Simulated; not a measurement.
Consider MgS.

Space group Fm-3m.

```
Mg S
1.0
     5.20330    0.00000    0.00000
     0.00000    5.20330    0.00000
     0.00000    0.00000    5.20330
Mg S
4 4
Cartesian
  0.0000 0.0000 0.0000
  2.6016 2.6016 0.0000
  2.6016 0.0000 2.6016
  0.0000 2.6016 2.6016
  2.6016 0.0000 0.0000
  0.0000 2.6016 0.0000
  0.0000 0.0000 2.6016
  2.6016 2.6016 2.6016
```

Level of theory: DFT PBEsol, scalar-relativistic, plane waves, PAW.

**What will a map of ρ − Σ ρ(atoms) show?**

Mg–S (2.60 Å): Δρ is +0.04 e/Å³ at the midpoint.
- Over the whole cell, outside the masked cores, the largest gain, 0.07 e/Å³, lies 1.0 Å from a sulfur nucleus and 1.6 Å from a magnesium one, and the largest loss lies at the edge of the masked core of Mg.
- The rearranged charge, half the integral of |Δρ|, is about 0.20 e an atom.
- Bader charges: Mg +1.67 and S −1.67 e.

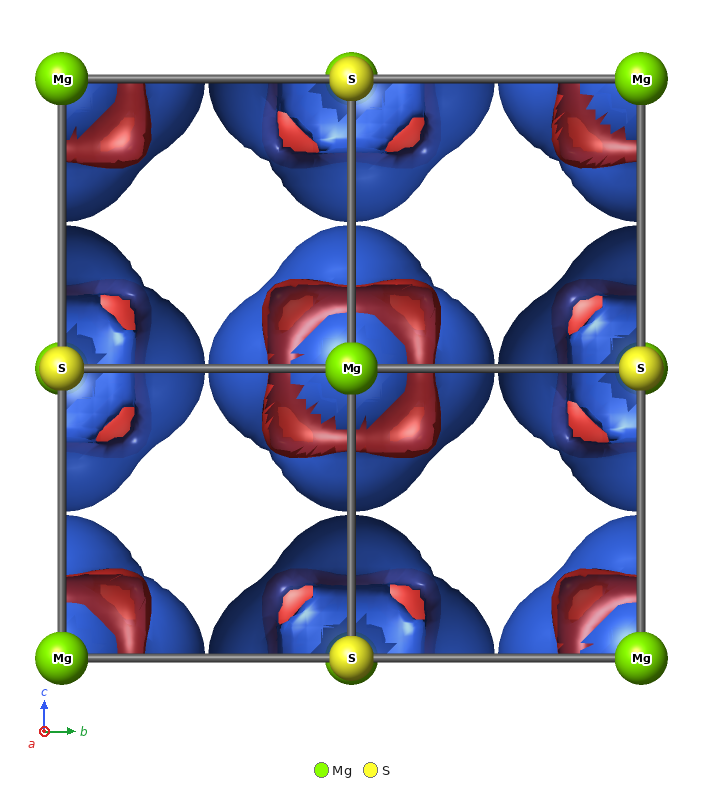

Computed deformation density: blue surfaces at +0.04 and red ones at −0.04 e/Å³, in the conventional cell seen along the a axis (the regions close to the nuclei are left out).

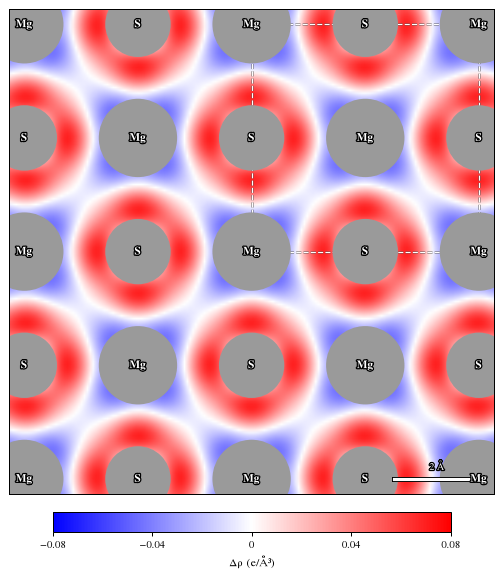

Computed deformation density: a map on the (010) plane of the conventional cell, with grey discs over the atomic cores.

Cores are masked to 0.9 Å (Mg) and 0.7 Å (S).

The plotted fields are those of the smooth pseudo-waves, so they aren't physical inside the PAW spheres.

The run behind this (2 atoms in its input) took 9.9 s (wall time) on one thread of Intel Xeon Platinum 8488C (Sapphire Rapids), with a peak memory of 0.35 GiB. Command: `dft run input.yaml --threads 1 --pin off --max-ram 2560MiB --backend cpu --events-out ev --progress --plain --runs-dir out`. The host was shared, and the program was a development build.
